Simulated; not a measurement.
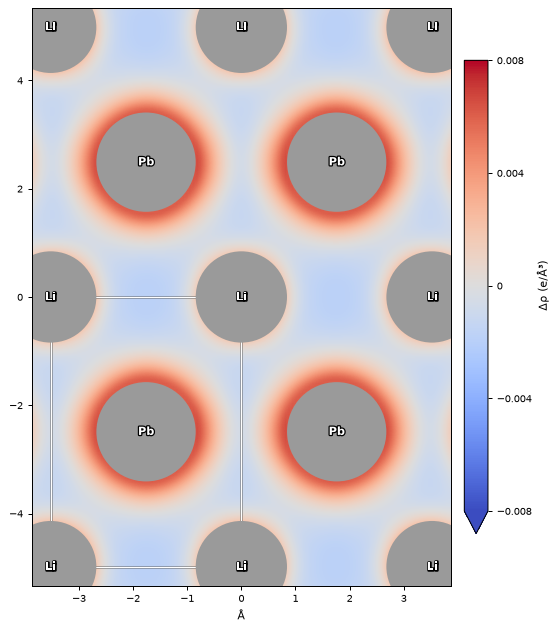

LiPb: difference of two self-consistent densities at the same geometry, ρ(LDA) − ρ(PBE), on the (011̄) plane of the conventional cell. Grey discs cover the cores, where the PAW densities can't be compared. Cores are masked to 0.8 Å (Li) and 0.9 Å (Pb).

Space group Pm-3m. Spin-orbit coupling, left out here, splits and shifts the levels of such heavy elements, by tenths of an eV up to several eV.

Both runs: unnamed code, scalar-relativistic, plane waves and PAW, same cutoff, k-points and PAW files (made with PBE).

Question: What differs between the two levels of theory?

Answer: Against PBE, and outside the masked cores, the largest gain lies at the edge of the masked core of Pb, and the largest loss, 0.002 e/Å³, lies 1.8 Å from a lithium nucleus.
Bader charges are Li +0.84 and Pb −0.84 e with PBE and Li +0.83 and Pb −0.83 e with LDA. Among metals such charges hang on how the charge between the atoms is shared out.
At this volume the pressure is 1 GPa with PBE and −2 GPa with LDA.

Time and hardware: of two timed runs behind this (inputs of 2 atoms), the shorter needed 8.8 s of wall time and the longer 9.3 s, on one thread of AMD EPYC 9R45 (Zen 5). The hosts were shared with other jobs. The program was a development build.
